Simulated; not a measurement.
Input file:

```
crystal:
  lattice:
    - [0.0, 2.88574, 5.115665]
    - [2.630497, 0.0, 5.115665]
    - [2.630497, 2.88574, 0.0]
  atoms:
    - { symbol: Ge, position: [0.72649, 0.27351, 0.72649] }
    - { symbol: Ge, position: [0.27351, 0.72649, 0.27351] }
    - { symbol: Ge, position: [0.218133, 0.218133, 0.781867] }
    - { symbol: Ge, position: [0.781867, 0.781867, 0.218133] }
hamiltonian:
  xc: blyp
  pseudopotentials: { kind: paw }
kpoints:
  mp_grid: { grid: [5, 5, 5] }
scf:
  occupations: { method: fermi_dirac, width: 0.05 }
output:
  forces: true
  stress: true
  eigenvalues: true
  write_density: true
  write_potential: true
  elf: true
  volumetric_format: npy
relax:
  f_tol: 0.01
  max_steps: 40
  cell: { stress_tol: 0.05 }
```

Run with:

```sh
dft run input.yaml --threads 2 --pin off --max-ram 5632MiB --backend cpu --events-out ev --progress --plain --runs-dir out
```

Below, planes, directions and counts refer to the conventional cell (a = 5.35 Å, b = 5.99 Å, c = 10.90 Å, α = 90.00°, β = 90.00°, γ = 90.00°).

The fields are those of the run's last geometry, not of the input's.

Space group Fmmm; a cell that goes back to a database of computed crystals (as listed there, or changed since), not necessarily the ambient phase.

Method: Kohn-Sham DFT of a periodic cell, BLYP, built-in PAW.

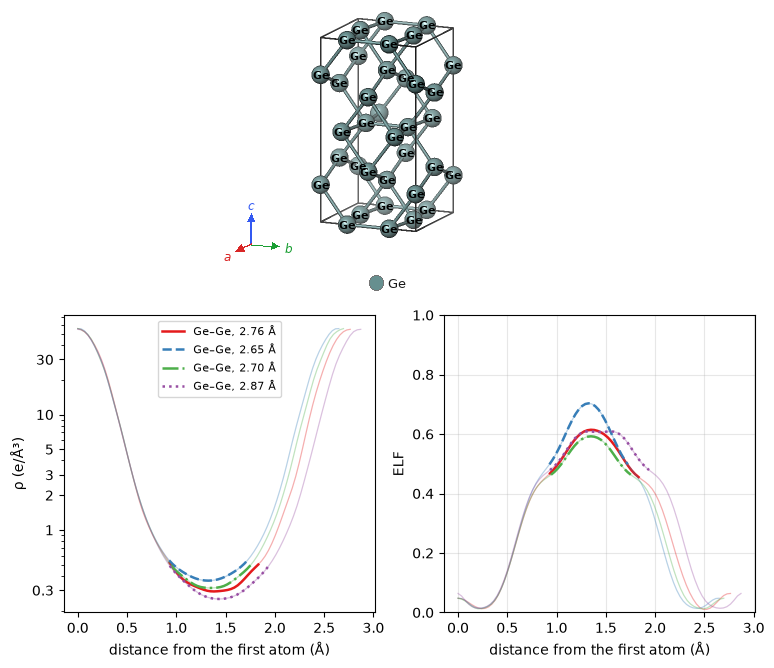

Ge. Valence charge density (pseudo) and electron localisation function along straight lines between neighbouring atoms. Thin, pale parts lie inside the atomic spheres. The structure is drawn too.

The density is the valence pseudo-density of a PAW calculation; it isn't the true density close to the nuclei.

Question: What can be read from the curves?

Answer: Ge–Ge (2.76 Å): the density is about 0.29 e/Å³ at the midpoint; the ELF peaks at about 0.60 between the atoms.
Ge–Ge (2.65 Å): the density is about 0.36 e/Å³ at the midpoint; the ELF peaks at about 0.70 between the atoms.
Ge–Ge (2.70 Å): the density is about 0.31 e/Å³ at the midpoint; the ELF reaches about 0.60 near the midpoint.
Ge–Ge (2.87 Å): the density is about 0.25 e/Å³ at the midpoint; the ELF peaks at about 0.60 between the atoms.

Time and hardware: the BLYP cell relaxation behind this (4 atoms in its input) took 28 s (wall time) on 2 threads of Arm Neoverse V1, with a peak memory of 0.4 GiB. The host was shared with other jobs. The program was a development build.
